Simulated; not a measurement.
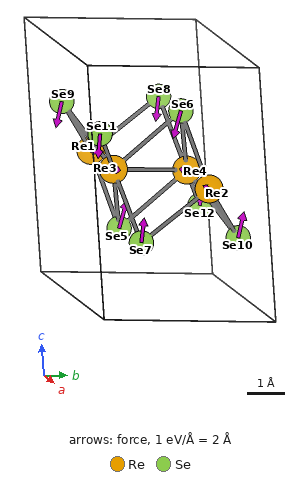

Starting geometry of a crystal of ReSe₂ (set up in P-1) with the computed forces as purple arrows. Style: ball-and-stick. Shown: the cell of the calculation, slightly off an axis.

Method: DFT LDA, scalar-relativistic, plane waves, PAW. Settings: plane-wave cutoff 420 eV; k-point mesh 6 × 6 × 4; occupations gaussian; smearing width 0.02 eV; no spin polarisation; cell and atoms relaxed; force threshold 0.005 eV/Å; at most 80 steps.

Question: Is this structure relaxed? If not, where do the atoms go?

Answer: It isn't relaxed: the largest force vector, on Se atoms, is 0.42 eV/Å. Measured relative to the changing cell, the final displacements run against the starting forces (cosine between the two patterns −0.93). Over 5 accepted moves (7 points after the start) the energy falls by 0.249 eV per cell of the calculation. The largest force component goes from 0.42 to 0.0035 eV/Å. Pressure: −5.12 GPa at the start and −0.01 GPa at the end. The line search rejected the trial step at point 1 of the run, counted from 0. The SCF was repeated once at an unchanged geometry on a basis and grid sized afresh for the cell, which shifted the energy by 6.6 meV per cell of the calculation at most. The largest moves relative to the cell, 0.11 Å, are those of Se5 and Se6. Se6 goes along [1 0 3]. Largest moves by element: Se 0.11 Å, Re 0.01 Å. Cell: a 6.644 → 6.532 Å (−1.7 %), b 6.766 → 6.657 Å (−1.6 %), c 7.067 → 6.662 Å (−5.7 %), β 104.4° → 105.0°, γ 118.9° → 118.7°. Volume −9.0 %. Some distances before and after: Re1–Re2 3.014 → 2.945 Å, Re1–Re3 2.882 → 2.835 Å, Re1–Se10 2.652 → 2.607 Å, Re1–Re4 2.858 → 2.819 Å. The space group stays P-1 (No. 2).

Timing: a run of the LDA cell relaxation behind this (12 atoms in its input) took 52 s (wall time) on 8 threads of AMD EPYC 9R45 (Zen 5), with a peak memory of 2.4 GiB. Command: `dft run input.yaml --threads 8 --pin off --max-ram 20480MiB --backend cpu --events-out ev --progress --plain --runs-dir out`. The host was shared, so the time is rough. The program was a development build.
